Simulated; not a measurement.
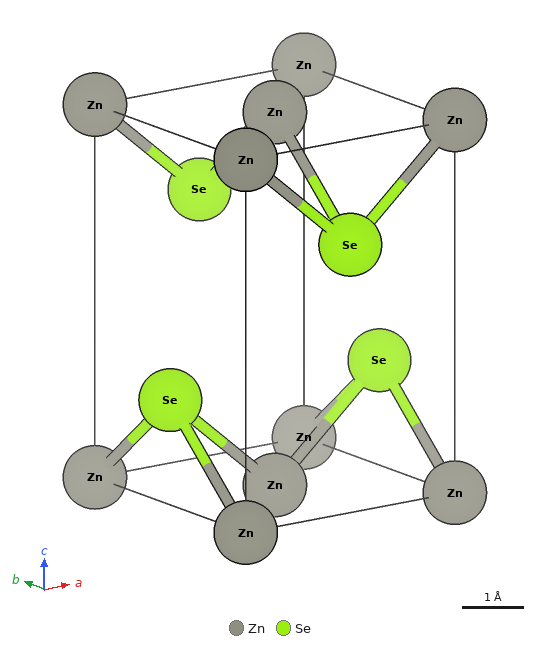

Drawn in the ball-and-stick manner and seen from a general direction. Atoms at the boundary of the conventional unit cell (the box) are drawn once for each face, edge or corner they touch.

ZnSe, space group P4/nmm (No. 129), a = 4.27 Å, b = 4.27 Å, c = 6.40 Å, α = 90.00°, β = 90.00°, γ = 90.00°.

The numbers come from DFT PBE, scalar-relativistic, plane waves, PAW, using a plane-wave cutoff of 420 eV, Brillouin-zone sampling on an 8×8×6 mesh, Gaussian smearing of 0.02 eV, no spin polarisation.

### Predict the gap.

A semiconductor at this level, with a gap of 1.07 eV on the k-mesh (the true edges may lie between mesh points, so the gap can be somewhat smaller).

### What is the computed pressure?

The computed pressure is -8.2 GPa (stretched: it would shrink). The stress isn't hydrostatic: its largest component is 11.6 GPa in size.

The initial geometry was a structure listed in the Materials Project. The cell was then strained or its atoms displaced on purpose. It was run through an electronic-structure code as a DFT input.

At this level of theory the cell isn't at rest (stretched, at -8 GPa and forces up to 2.4 eV/Å), so its distances can differ from those at equilibrium, the more so the softer the solid.

The PBE single point behind this (4 atoms in its input) took 30 s of wall time on one thread (processor not recorded). Command: `dft run input.yaml --threads 1 --pin off --max-ram 1331MiB --backend cpu --events-out ev --progress --plain --runs-dir out`. The program was a development build.
